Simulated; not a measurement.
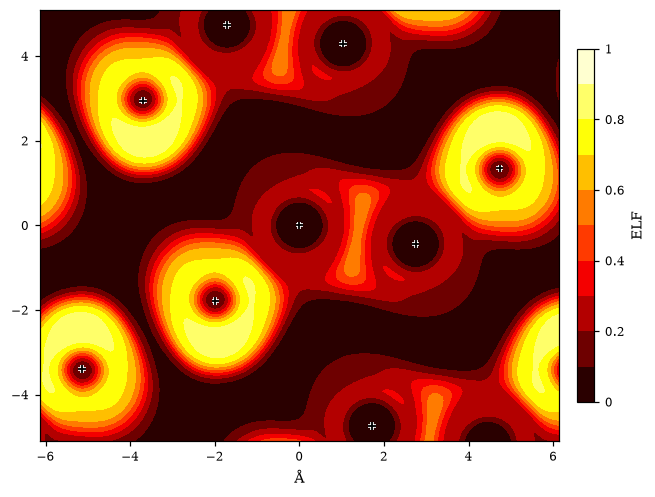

The ELF on a plane through atoms (crosses mark nuclei in the plane).

Theory: Kohn-Sham DFT of a periodic cell, LDA, built-in PAW.

Candidates:
A. InSe, a = 11.57 Å, b = 4.08 Å, c = 5.04 Å, α = 90.00°, β = 109.86°, γ = 90.00°. Space group C2/m; a cell that goes back to a database of computed crystals (as listed there, or changed since), not necessarily the ambient phase.
B. Cu3Ge, a = 2.67 Å, b = 2.67 Å, c = 8.10 Å, α = 90.00°, β = 90.00°, γ = 120.00°. Space group P-6m2; a cell that goes back to a database of computed crystals (as listed there, or changed since), not necessarily the ambient phase; computed pressure about −3 GPa in this cell.

### Which candidate gave the map?

Candidate A: InSe on the (010) plane of the conventional cell, which holds In and Se. In–Se (2.67 Å): the ELF is about 0.50 at the midpoint. In–In (2.78 Å): the ELF reaches about 0.55 near the midpoint.

Timing: of two timed runs behind this (LDA single point; inputs of 4 atoms), the shorter needed 3.1 s of wall time and the longer 6.3 s, on 2 threads of Intel Xeon 6975P-C (Granite Rapids). The hosts were shared with other jobs. The program was a development build.
